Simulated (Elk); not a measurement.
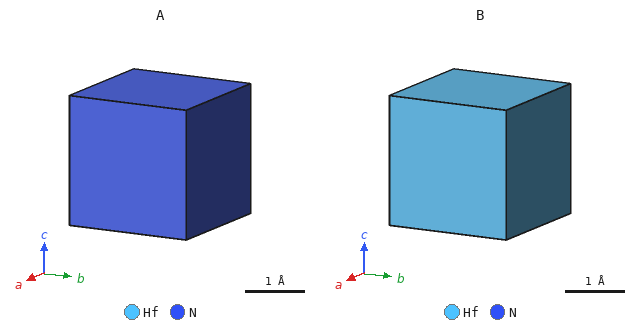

Computed Voronoi cells of the 2 sites of this structure, drawn to one scale and in one orientation; each face has the colour of the neighbour behind it.

HfN, space group Fm-3m (No. 225), a = 4.518 Å, b = 4.518 Å, c = 4.518 Å, α = 90.00°, β = 90.00°, γ = 90.00°

| site | Wyckoff | x | y | z |
| --- | --- | --- | --- | --- |
| Hf | 4a | 0.0000 | 0.0000 | 0.0000 |
| N | 4b | 0.5000 | 0.0000 | 0.0000 |

Source: a calculation's input that goes back to an entry of the Crystallography Open Database (an earlier step may have relaxed or displaced it).

Which cell belongs to which site?

A is Hf (6 faces above 1 % of the solid angle, 11.5 Å³, facing only N); B is N (6 faces above 1 % of the solid angle, 11.5 Å³, facing only Hf).

Cost: the calculation behind this (2 atoms in its input) took 73 s of wall time on one thread (processor not recorded). Launch command: `OMP_NUM_THREADS=1 elk`.
